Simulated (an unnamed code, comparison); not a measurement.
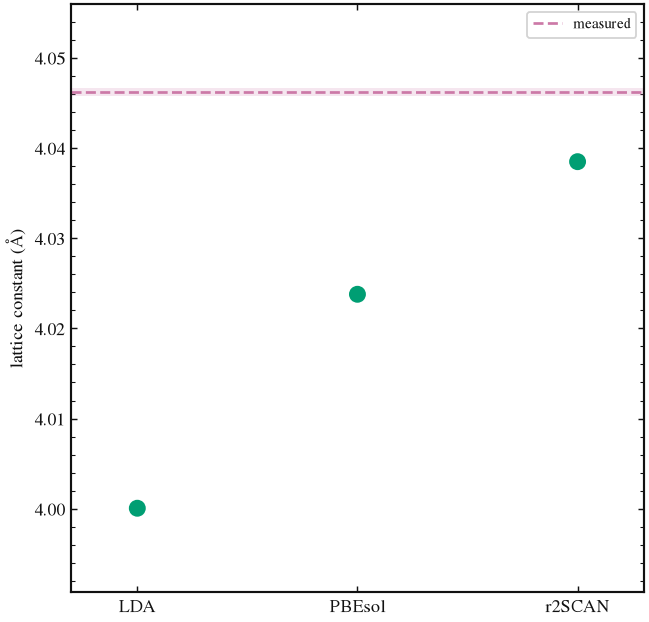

The figure shows the lattice constant c (Pmmn, standard setting) by several levels of theory beside the measured value for RuB₂ (orthorhombic), space group Pmmn (No. 59).

Method: density functional and related methods for the ideal system with static nuclei, beside a published experiment (unnamed code).

The measurement: powder XRD, Rietveld; polycrystalline powder.

Settings: LDA: 420 eV, k mesh 12×8×10, own relaxed cell; PBEsol: 420 eV, k mesh 12×8×10, own relaxed cell; r2SCAN: 500 eV, k mesh 12×8×10, own relaxed cell.

What is the measured value?

The measured value is 4.0462 ± 0.0004 Å.

Which level comes nearest, and how far is each from the measurement?

Nearest: r2SCAN. From nearest to farthest: r2SCAN 4.038 (−0.2 %); PBEsol 4.024 (−0.6 %); LDA 4.000 (−1.1 %) (values in Å).

Do the levels err to one side?

All levels lie below the measurement.

Keep in mind: about the measurement and the calculation: same cell edge in both settings; static nuclei against the measured powder.

Notes kept with the whole set of runs made for this paper; some concern runs or levels that aren't shown here:
- Plain PBE (with or without D3, U or spin-orbit coupling) is not among the levels shown.

Time and hardware: 8 of the runs behind this (unnamed code; inputs of 6 atoms) needed 2.1 s to 44 min of wall time each (median 2.8 min), on 2 to 4 threads of Arm Neoverse V2 or Intel Xeon at 2.5 GHz (Skylake/Cascade Lake). Of these: r2SCAN single point, 2.1 s on 4 threads; LDA elastic-constant run, 44 min on 2 threads. This isn't a like-for-like benchmark. The hosts were shared, and the unnamed code was a development build.
